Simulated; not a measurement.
# A series of single points on Sr₂ZnN₂

System: Sr₂ZnN₂ (I4/mmm, 5 atoms in the cell).
Method: DFT LDA, scalar-relativistic, plane waves, PAW, no spin polarisation.

The 5 runs differ only in the geometry, by a strain of the cell at fixed fractional positions. Against run 3, the strain is εxx = η and εyy = η. The structure derives from an entry of the Crystallography Open Database.

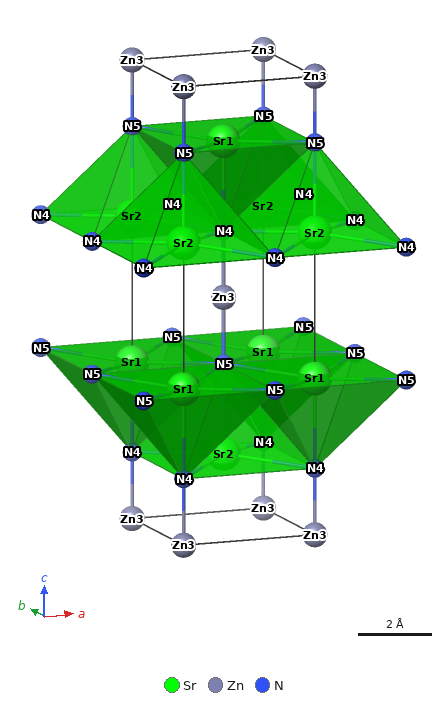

Figure 1. The structure of run 3 (polyhedral view of the cell 2 times as large as that of the calculation, set on its symmetry axes, seen slightly off an axis; polyhedra are completed across the faces of the cell; atoms are numbered from 1 in the order of the input).

### Input of run 3
```yaml
crystal:
  lattice:
    - [-1.947684, 1.947684, 6.4675]
    - [1.947684, -1.947684, 6.4675]
    - [1.947684, 1.947684, -6.4675]
  atoms:
    - { symbol: Sr, position: [0.3409, 0.3409, 0.0] }
    - { symbol: Sr, position: [0.6591, 0.6591, 0.0] }
    - { symbol: Zn, position: [0.0, 0.0, 0.0] }
    - { symbol: "N", position: [0.1449, 0.1449, 0.0] }
    - { symbol: "N", position: [0.8551, 0.8551, 0.0] }
basis:
  ecutwfc: 420
kpoints:
  mp_grid: { grid: [10, 10, 10] }
hamiltonian:
  xc: lda
scf:
  occupations: { method: gaussian, width: 0.05 }
output:
  forces: true
  stress: true
  eigenvalues: true
```

Lattice vectors (Å) and fractional positions of run 3:
```
  -1.947684    1.947684    6.467500
   1.947684   -1.947684    6.467500
   1.947684    1.947684   -6.467500
Sr  0.340900  0.340900  0.000000
Sr  0.659100  0.659100  0.000000
Zn  0.000000  0.000000  0.000000
N   0.144900  0.144900  0.000000
N   0.855100  0.855100  0.000000
```

Run 4 differs from it as follows:
```diff
-    - [-1.947684, 1.947684, 6.4675]
-    - [1.947684, -1.947684, 6.4675]
-    - [1.947684, 1.947684, -6.4675]
+    - [-1.986252, 1.986252, 6.4675]
+    - [1.986252, -1.986252, 6.4675]
+    - [1.986252, 1.986252, -6.4675]
```

### Results, with one run withheld

| run | strain parameter η (%) | free energy per atom, from the lowest run given (meV) | pressure (GPa) | gap on the mesh (eV) |
| --- | --- | --- | --- | --- |
| 1 | −4.9505 | 4.46 | −0.85 | 0.57 |
| 2 | −2.9703 | 0.00 | −3.84 | 0.61 |
| 3 | 0.0000 | 23.72 | −7.16 | 0.62 |
| 4 | 1.9802 | ? | ? | ? |
| 5 | 2.9703 | 74.78 | −9.39 | 0.57 |

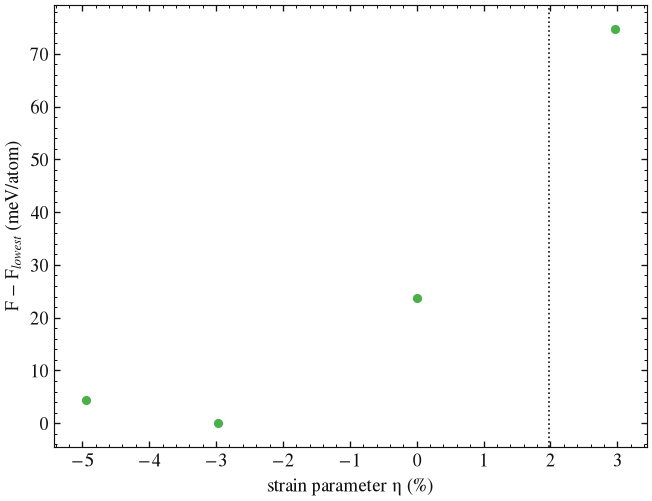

Figure 2. Free energy per atom of the runs given; the dotted line marks run 4.

What should run 4 give?

A quadratic polynomial in the coordinate, fitted to the 4 runs given, misses them by at most 1.20 meV per atom. With x = η + 1.2376, it reads F = 10.038 + 8.121 x + 1.7434 x² (meV per atom). At run 4 it gives 54.22 meV per atom, and the run itself gives 55.26. The fit has its minimum at η = −3.5667 %. So low a polynomial doesn't follow these energies more closely. The gap on the mesh lies between 0.57 eV (run 1) and 0.62 eV (run 3); run 4 has 0.59 eV. These are gaps of this functional on this mesh, which can miss the band edges; they aren't the measured gap.

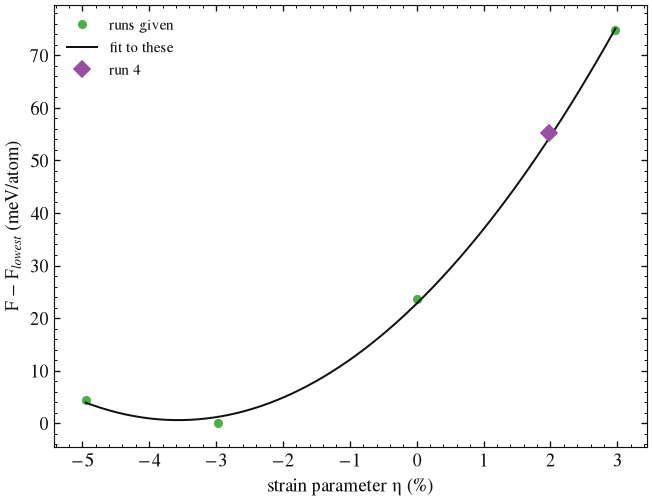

Figure 3. The fit and the withheld run.

### Output, shortened to warnings, some set-up lines, iterations and results (run 4)
```
Basis set: ecut = 420 eV, 1977 PW (Γ), FFT grids on a1+a3, a2+a3, a3
Symmetry: 16 space group operations
k-points: 102 of 1000
Initial density: superposition of atomic densities (neutral atoms: chi_scale 0, normalization atom), corrected by the library's trained network
[...]
SCF iter   1: F=—  HF=-10885.763425 eV  |F-HF|=—  |Δ(HF+E_count)|=         —  Δρ=1.06e-2  dr2=1.50e-1  ethr=1.77e-3  ⟨swp⟩=8.8  Hψ=15555  notcnv=0
SCF iter   2: F=—  HF=-10885.735163 eV  |F-HF|=—  |Δ(HF+E_count)|=   2.83e-2  Δρ=3.10e-3  dr2=1.15e-2  ethr=3.58e-4  ⟨swp⟩=2.5  Hψ=4456  notcnv=0  defer=82
SCF iter   3: F=—  HF=-10885.732982 eV  |F-HF|=—  |Δ(HF+E_count)|=   2.18e-3  Δρ=1.06e-3  dr2=8.22e-4  ethr=2.74e-5  ⟨swp⟩=2.0  Hψ=3082  notcnv=0  defer=94
SCF iter   4: F=—  HF=-10885.732887 eV  |F-HF|=—  |Δ(HF+E_count)|=   9.46e-5  Δρ=5.51e-4  dr2=2.06e-4  ethr=1.96e-6  ⟨swp⟩=2.0  Hψ=3674  notcnv=0  defer=94
SCF iter   5: F=—  HF=-10885.732787 eV  |F-HF|=—  |Δ(HF+E_count)|=   1.01e-4  Δρ=9.13e-5  dr2=8.21e-6  ethr=4.91e-7  ⟨swp⟩=2.0  Hψ=3672  notcnv=0  defer=94
SCF iter   6: F=—  HF=-10885.732791 eV  |F-HF|=—  |Δ(HF+E_count)|=   4.95e-6  Δρ=2.49e-5  dr2=5.49e-7  ethr=1.95e-8  ⟨swp⟩=2.9  Hψ=5139  notcnv=0  defer=95
SCF iter   7: F=-10885.732792 eV  HF=-10885.732792 eV  |F-HF|=1.00e-9  |Δ(HF+E_count)|=   1.38e-7  Δρ=4.84e-6  dr2=2.42e-8  ethr=2.38e-10  ⟨swp⟩=11.0  Hψ=14051  notcnv=0
SCF 1 converged in 7 iterations: F = -10885.732792 eV  dr2 = 2.42e-8
SCF converged after 7 iterations
Free energy (F): -10885.732792 eV
Harris-Foulkes:  -10885.732792 eV  (|F-HF|=1.00e-9)
Internal energy: -10885.732792 eV  (E = F + TS)
E sigma→0 (E₀):  -10885.732792 eV
Fermi energy:    7.369677 eV
--- Per-component energies (eV) ---
  E_band       = -166.855718
  E_kinetic    = 872.961591
  E_local      = -3619.625706  (includes V_loc(G=0)·N_el)
  E_nonlocal   = 1116.969960
  E_hartree    = 1251.675435
  E_xc         = -596.408249
  E_vxc        = -527.365782  (∫ρ·V_xc dr)
  E_paw        = -7179.030703  (= ΣΔE_a)
  E_vpaw       = -513.144469  (= ΣTr[D̂ρ^β])
  E_aug_tail   = -0.000212  (compensation charges beyond the density's cutoff)
  E_ewald      = -2734.580408
  E_core_change = 2.305500  (= ΣΔE_core)
  E_smearing   = -0.000000  (= −TS)
  E_closure    = 0.000000  (closes the sum)
  Σ components = -10885.732792   (vs F -10885.732792, Δ=0.00e0)
--- Forces (eV/Å), atoms counted from 1 ---
  atom   1  Sr    -0.00000000     0.00000000    -0.25585349
  atom   2  Sr    -0.00000000     0.00000000     0.25585349
  atom   3  Zn    -0.00000000     0.00000000     0.00000000
  atom   4  N      0.00000000     0.00000000    -0.78756280
  atom   5  N      0.00000000     0.00000000     0.78756280
  max |Σ_I F_I| component: 4.44e-16 eV/Å
--- Stress (GPa, compression-positive) ---
       -7.421520      -0.000000       0.000000
       -0.000000      -7.421520      -0.000000
        0.000000      -0.000000     -11.387225
  P = ⅓ Tr σ = -8.7434 GPa (-87.434 kbar)
```

Timing: 5 timed runs behind this (LDA single point; inputs of 5 atoms) needed 14 to 18 s of wall time each (median 16 s), on one thread (processor not recorded). The program was a development build.
